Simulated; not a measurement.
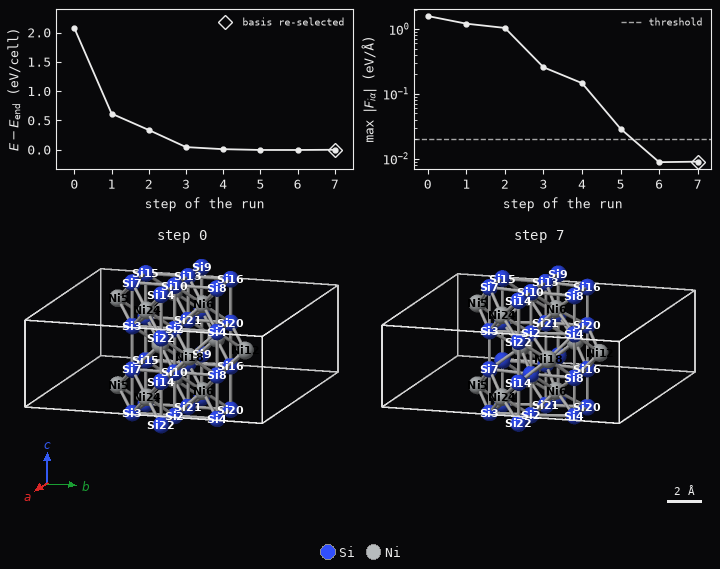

First and last geometry of a relaxation of a wire of composition Si$_{2}$Ni, with the history of the run. The picture is a ball-and-stick view of the cell of the calculation, with the vacuum cut short, seen slightly off an axis.

Case: wire along [0 0 1], 24 atoms a period.

These are results of an electronic-structure code, DFT PBEsol, scalar-relativistic, plane waves, PAW, not measurements.

The input:
```yaml
crystal:
  lattice:
    - [17.1, 0.0, 0.0]
    - [0.0, 17.4, 0.0]
    - [0.0, 0.0, 5.3913419787]
  atoms:
    - { symbol: Si, position: [0.2635376325, 0.5, 0.75] }
    - { symbol: Si, position: [0.5788207892, 0.5, 0.75] }
    - { symbol: Si, position: [0.5788207892, 0.3450763799, 0.75] }
    - { symbol: Si, position: [0.5788207892, 0.6549236201, 0.75] }
    - { symbol: Ni, position: [0.5, 0.2676145699, 0.0] }
    - { symbol: Ni, position: [0.5, 0.57746181, 0.0] }
    - { symbol: Si, position: [0.5788207892, 0.3450763799, 0.25] }
    - { symbol: Si, position: [0.5788207892, 0.6549236201, 0.25] }
    - { symbol: Si, position: [0.2635376325, 0.5, 0.25] }
    - { symbol: Si, position: [0.5788207892, 0.5, 0.25] }
    - { symbol: Ni, position: [0.5, 0.42253819, 0.5] }
    - { symbol: Ni, position: [0.5, 0.7323854301, 0.5] }
    - { symbol: Si, position: [0.4211792108, 0.5, 0.25] }
    - { symbol: Si, position: [0.7364623675, 0.5, 0.25] }
    - { symbol: Si, position: [0.4211792108, 0.3450763799, 0.25] }
    - { symbol: Si, position: [0.4211792108, 0.6549236201, 0.25] }
    - { symbol: Ni, position: [0.3423584217, 0.57746181, 0.5] }
    - { symbol: Ni, position: [0.6576415783, 0.57746181, 0.5] }
    - { symbol: Si, position: [0.4211792108, 0.3450763799, 0.75] }
    - { symbol: Si, position: [0.4211792108, 0.6549236201, 0.75] }
    - { symbol: Si, position: [0.4211792108, 0.5, 0.75] }
    - { symbol: Si, position: [0.7364623675, 0.5, 0.75] }
    - { symbol: Ni, position: [0.3423584217, 0.42253819, 0.0] }
    - { symbol: Ni, position: [0.6576415783, 0.42253819, 0.0] }
basis:
  ecutwfc: 420
kpoints:
  mp_grid: { grid: [1, 1, 10] }
hamiltonian:
  xc: pbesol
scf:
  occupations: { method: gaussian, width: 0.05 }
output:
  forces: true
  stress: true
  eigenvalues: true
  populations: true
  write_density: true
  write_potential: true
  elf: true
  volumetric_format: npy
relax:
  adjacent_minimum: "off"
  f_tol: 0.02
  max_steps: 45
  cell: { fix: [a, b, alpha, beta, gamma], stress_tol: 0.03 }
```

Run as
```bash
dft run input.yaml --threads 4 --pin off --max-ram 11264MiB --backend cpu --events-out ev --progress --plain --runs-dir out
```

Q: What do the curves and the structures tell?

A: It converged. The energy falls by 2.075 eV per cell of the calculation in 6 accepted moves (7 points after the start). The largest force component goes from 1.6 to 0.009 eV/Å. The SCF was repeated once at an unchanged geometry on a basis and grid sized afresh for the cell, which shifted the energy by 4.0 meV per cell of the calculation at most. The largest moves relative to the structure's centre, 0.22 Å, are those of Ni6 and Ni11. By element the largest moves are Ni 0.22 Å, Si 0.13 Å. Along the periodic axis the drawn cell goes c 5.391 → 5.078 Å (−5.8 %). Among the contacts that change: Si15–Si19 2.696 → 2.371 Å, Si10–Si13 2.696 → 2.957 Å, Si10–Si14 2.696 → 2.478 Å, Si13–Si21 2.696 → 2.539 Å. Among the angles between lasting bonds that change: Si1–Ni17–Si13 109.5° → 100.4°, Si1–Ni17–Si16 180.0° → 172.9°, Si4–Ni12–Si16 109.5° → 115.2°.

Timing: the PBEsol cell relaxation behind this (24 atoms in its input) needed 11 min on 4 threads of AMD EPYC 7R43 (Zen 3), with a peak memory of 4.9 GiB. The host was shared with other jobs. The program was a development build.
